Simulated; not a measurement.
The structure in question:

```
B N
1.0
     2.47699    0.00000    0.00000
    -1.23850    2.14514    0.00000
     0.00000    0.00000    8.15462
B N
3 3
Direct
  0.33333 0.66667 0.66250
  0.00000 0.00000 0.99583
  0.66667 0.33333 0.32917
  0.00000 0.00000 0.66551
  0.66667 0.33333 0.99884
  0.33333 0.66667 0.33218
```

Question: Summarise the structure in words.

Answer: The stoichiometry is BN. The symmetry is that of R3m (No. 160), on a rhombohedral (trigonal R) lattice. One cell contains 3 B, 3 N, 6 atoms in all. The neighbours of B are three N in a trigonal planar arrangement at 1.43 Å. The neighbours of N are three B in a trigonal planar arrangement at 1.43 Å. The contacts within bonding distance build BN layers parallel to (001).

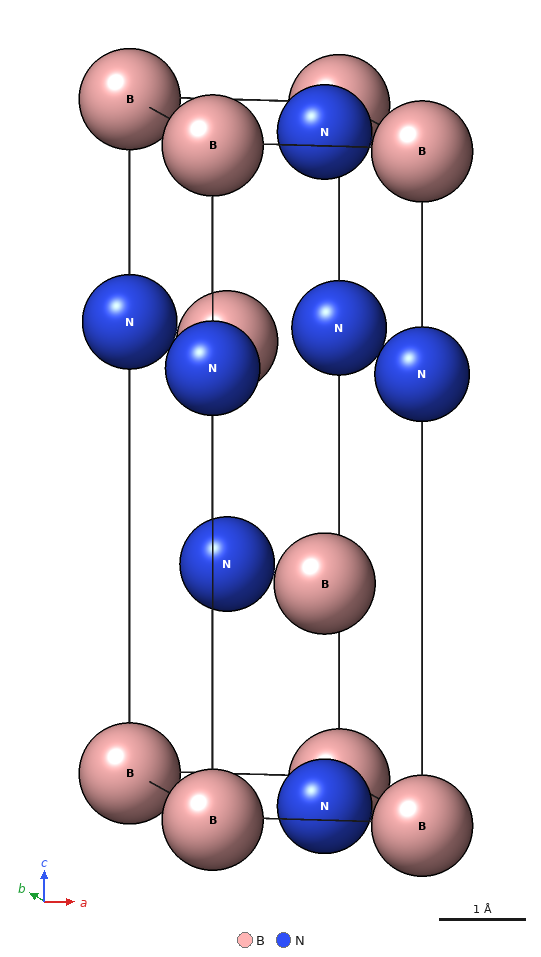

Drawn in the spheres-only manner and seen slightly off an axis. The wireframe shows the conventional unit cell.

Starting structure: a structure listed in the Materials Project. It was relaxed with DFT PBE+D3(BJ), scalar-relativistic, plane waves, PAW under a constraint or pressure on the cell, so some stress remains.

At this level of theory the cell isn't at rest (compressed, at 16 GPa), so its distances can differ from those at equilibrium, the more so the softer the solid.

Cost: the PBE+D3(BJ) cell relaxation behind this (2 atoms in its input) took 36 s on one thread of AMD EPYC 9R45 (Zen 5), with a peak memory of 0.47 GiB. Launch command: `dft run input.yaml --threads 1 --pin off --max-ram 3072MiB --backend cpu --events-out ev --progress --plain --runs-dir out`. The host was shared, and the program was a development build.
